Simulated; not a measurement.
System: Al3Ru2.

Input file:

```
crystal:
  lattice:
    - [-1.538900875, 1.538900875, 7.14310203]
    - [1.538900875, -1.538900875, 7.14310203]
    - [1.538900875, 1.538900875, -7.14310203]
  atoms:
    - { symbol: Ru, position: [0.384829, 0.382664, -0.022628] }
    - { symbol: Ru, position: [0.604736, 0.607649, 0.00557] }
    - { symbol: Al, position: [0.195896, 0.202227, 0.009348] }
    - { symbol: Al, position: [0.813983, 0.797858, -0.010237] }
    - { symbol: Al, position: [-0.011037, -0.010656, -0.017848] }
hamiltonian:
  xc: pbe
  pseudopotentials: { kind: paw }
kpoints:
  mp_grid: { grid: [12, 12, 12] }
scf:
  occupations: { method: fermi_dirac, width: 0.05 }
output:
  forces: true
  stress: true
  eigenvalues: true
  write_density: true
  write_potential: true
  elf: true
  volumetric_format: npy
```

Run with:

```sh
dft run input.yaml --threads 2 --pin off --max-ram 5120MiB --backend cpu --events-out ev --progress --plain --runs-dir out
```

Below, planes, directions and counts refer to the conventional cell (a = 3.08 Å, b = 3.08 Å, c = 7.47 Å, α = 101.89°, β = 101.89°, γ = 90.00°).

Space group P1; a structure from a database of computed crystals, not necessarily the ambient phase; changed on purpose from its base cell (atoms moved at random by about 0.05 A); not relaxed (largest force 1.0 eV/Å); computed pressure about 5 GPa in this cell.

Level of theory: Kohn-Sham DFT of a periodic cell, PBE, built-in PAW.

**What will maps of the valence pseudo-density and electron localisation function show?**

Al–Ru (2.46 Å): ρ at the midpoint is about 0.46 e/Å³; the ELF is about 0.40 at the midpoint.
Al–Al (2.67 Å): ρ at the midpoint is about 0.25 e/Å³; the ELF reaches about 0.50 near the midpoint.
Al–Ru (2.51 Å): ρ is about 0.42 e/Å³ halfway; the ELF is about 0.40 at the midpoint.
Al–Ru (2.63 Å): the density is about 0.34 e/Å³ at the midpoint; the ELF is about 0.35 at the midpoint.

**Does the calculation give a band gap?**

It has no gap at the Fermi level in this calculation.

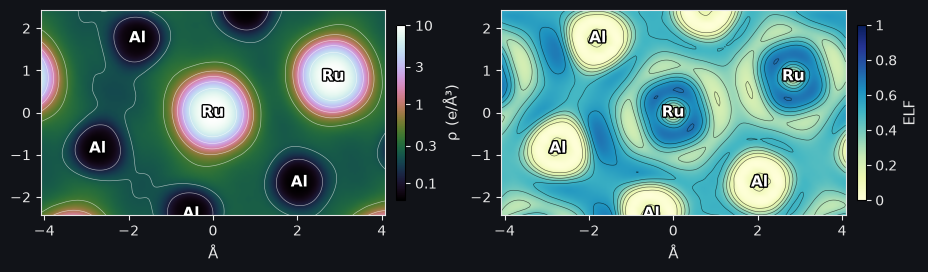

Computed valence pseudo-density and electron localisation function on the (11̄0) plane of the conventional cell, in this order. 

The density is the valence pseudo-density of a PAW calculation; it isn't the true density close to the nuclei.

The PBE single point behind this (5 atoms in its input) took 2.8 min of wall time on 2 threads of Arm Neoverse N1, with a peak memory of 1.4 GiB. The host was shared, so the time is rough. The program was a development build.
